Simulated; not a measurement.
System: SiC₈ (slab).

Input file:

```
crystal:
  lattice:
    - [4.9313048819, 0.0, 0.0]
    - [-2.4656524409, 4.2706353015, 0.0]
    - [0.0, 0.0, 17.4000331942]
  atoms:
    - { symbol: C, position: [0.3333333333, 0.1666666667, 0.2298865266] }
    - { symbol: C, position: [0.3333333333, 0.6666666667, 0.2298865266] }
    - { symbol: C, position: [0.8333333333, 0.1666666667, 0.2298865266] }
    - { symbol: C, position: [0.8333333333, 0.6666666667, 0.2298865266] }
    - { symbol: C, position: [0.1666666667, 0.3333333333, 0.2298846189] }
    - { symbol: C, position: [0.1666666667, 0.8333333333, 0.2298846189] }
    - { symbol: C, position: [0.6666666667, 0.3333333333, 0.2298846189] }
    - { symbol: C, position: [0.6666666667, 0.8333333333, 0.2298846189] }
    - { symbol: Si, position: [0.5, 0.25, 0.4252884527], spin: 2.0 }
basis:
  ecutwfc: 420
kpoints:
  mp_grid: { grid: [6, 6, 1] }
hamiltonian:
  xc: pbe
  pseudopotentials: { kind: paw, paw: { folder: soft_1 } }
  dispersion: d3bj
scf:
  occupations: { method: gaussian, width: 0.1 }
output:
  forces: true
  eigenvalues: true
  populations: true
  write_density: true
  write_potential: true
  elf: true
  volumetric_format: npy
magnetization:
  spin_polarized: true
efield:
  axis: 3
  dipole_correction: true
  ramp_width: 0.04
```

Command:

```sh
dft run input.yaml --threads 1 --pin off --max-ram 3072MiB --backend cpu --events-out ev --progress --plain --runs-dir out
```

PAW files of the earlier set (soft_1); spin-polarised.

Method: DFT PBE+D3(BJ), scalar-relativistic, plane waves, PAW.

Predict the valence pseudo-density, electron localisation function and spin density between the atoms.

Answer. C–C (1.42 Å): ρ at the midpoint is about 2 e/Å³; the ELF peaks at about 0.95 between the atoms.
The largest spin moments sit on Si: +1.2 μB in one cell of 9 atoms: a single local moment. The cell of the calculation (9 atoms) carries 2.0 μB of net spin moment.

Metal or insulator at this level of theory?

Answer. It is metallic or semimetallic at this level of theory: no gap opens.

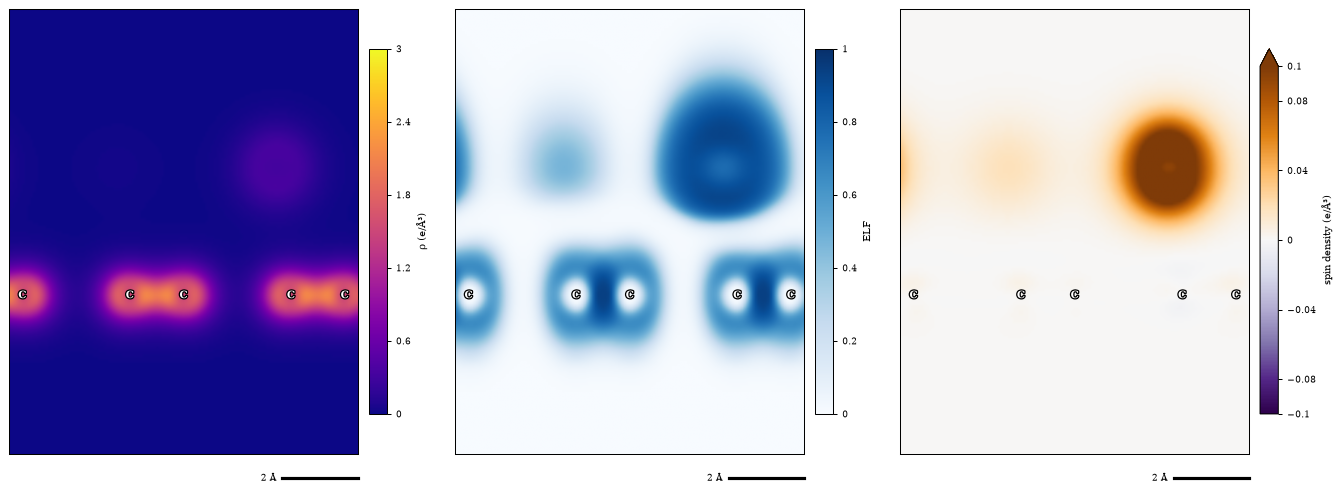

Computed valence pseudo-density, electron localisation function and spin density on the (110) plane of the calculation cell, a cut from vacuum to vacuum, in this order. Atoms just off the plane (Si, 0.6 Å away) can leave unmarked features too.

The density is the valence pseudo-density of a PAW calculation; it isn't the true density close to the nuclei.

Time and hardware: the PBE+D3(BJ) single point behind this (9 atoms in its input) took 49 s (wall time) on one thread of Arm Neoverse V1, with a peak memory of 0.59 GiB. The host was shared, and the program was a development build.
